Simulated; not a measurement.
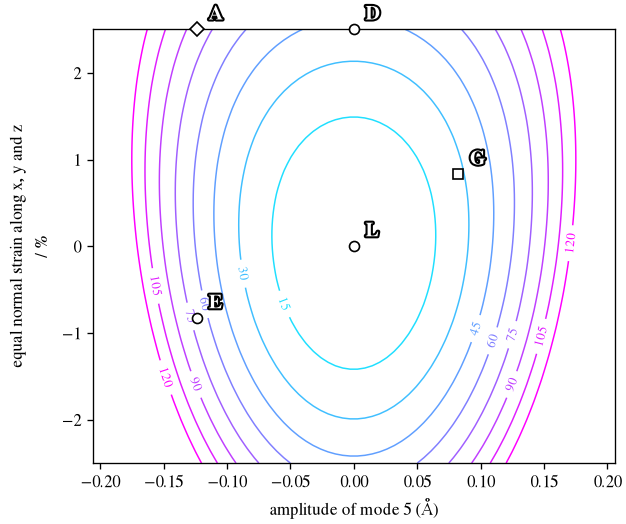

BaTe (Fm-3m, No. 225; 2 atoms in the cell). The energy is mapped over a normal mode and a strain (zone-centre modes of the 2-atom cell of this scan) (x, y and z along the cube axes). First axis: amplitude of mode 5 (88 cm⁻¹), largest displacement in the unstrained cell. Second axis: equal normal strain along x, y and z. Nothing is relaxed (the pattern is fixed in fractional coordinates). The scan uses an 11 × 7 grid; 42 points were computed and 35 follow by symmetry. Points are written as (first, second). Energies are in meV per cell, from the lowest grid point. Computed with DFT PBE, scalar-relativistic, plane waves, PAW. Settings: cutoff 420 eV, k-mesh 8×8×8, gaussian smearing 0.05 eV, no spin polarisation.

Drawn: contour lines labelled in meV (none above 120), lettered points. Between grid points the surface is interpolated.

**What kind of point is each of E, G, L: minimum, saddle, maximum or slope?**

E: on a slope; G: on a slope; L: minimum. (In these two coordinates alone; a stationary point may lie a little off the grid point.)

**Rank the lettered points by energy, lowest first.**

L (0 meV), G (27 meV), D (41 meV), E (69 meV), A (83 meV).

Timing: the run behind this (2 atoms in its input) needed 5.2 min on one thread of Arm Neoverse V2. Launch command: `dft run input.yaml --threads 1 --pin off --max-ram 2048MiB --backend cpu --events-out ev --progress --plain --runs-dir out`. The host was shared, and the program was a development build.
